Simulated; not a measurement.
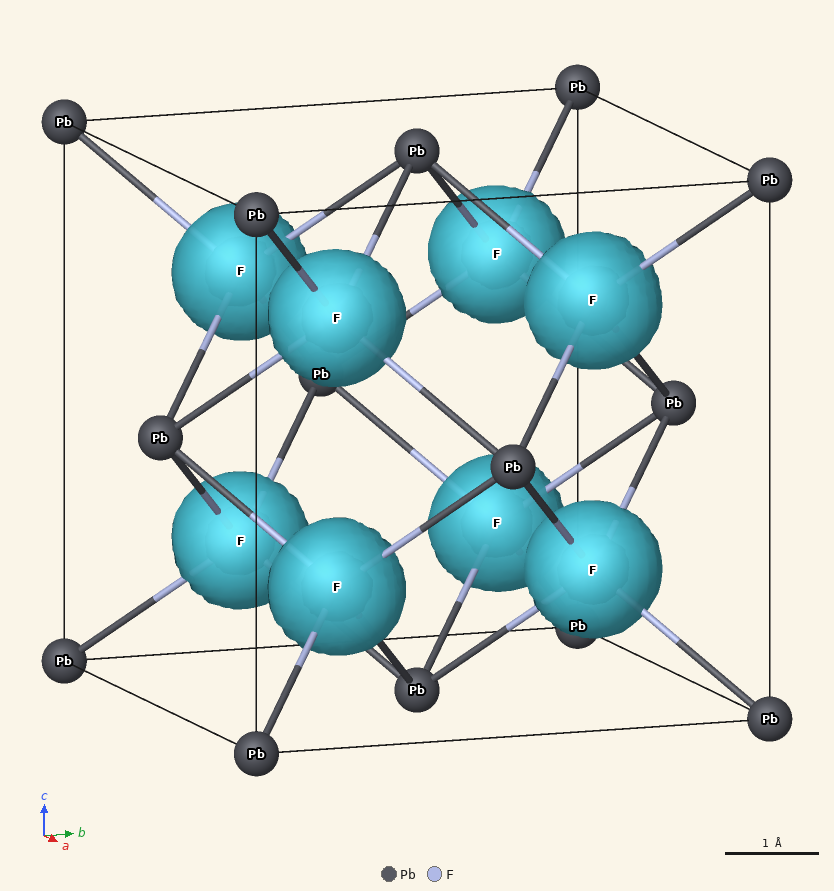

The picture shows: PbF₂. Isosurface of the electron localisation function at 0.75 (cyan), seen slightly off an axis. Only the valence region is drawn (cores and ρ < 0.01 e/Å³ removed). Sticks mark near contacts.

Space group Fm-3m; computed pressure about 3 GPa in this cell.

Method: Kohn-Sham DFT of a periodic cell, PBE, built-in PAW.

### Where are the electrons localised?

The ELF exceeds this value in eight regions wrapped around F (the valence shell of each), counted in one cell of 12 atoms. Regions shared between cells count once.

Values along the shortest contacts:
Pb–F (2.57 Å): the ELF is about 0.15 at the midpoint: no shared electron pair shows on this line.

### Metal or insulator at this level of theory?

It is gapped, with a Kohn–Sham gap of 4.4 eV on the k-point mesh (the band edges may lie off the mesh, which would make the gap smaller).

Time and hardware: a run of the PBE single point behind this (3 atoms in its input) took 2.3 s of wall time on one thread of Intel Xeon at 2.3 GHz, with a peak memory of 0.35 GiB. The host was shared, so the time is rough. The program was a development build.
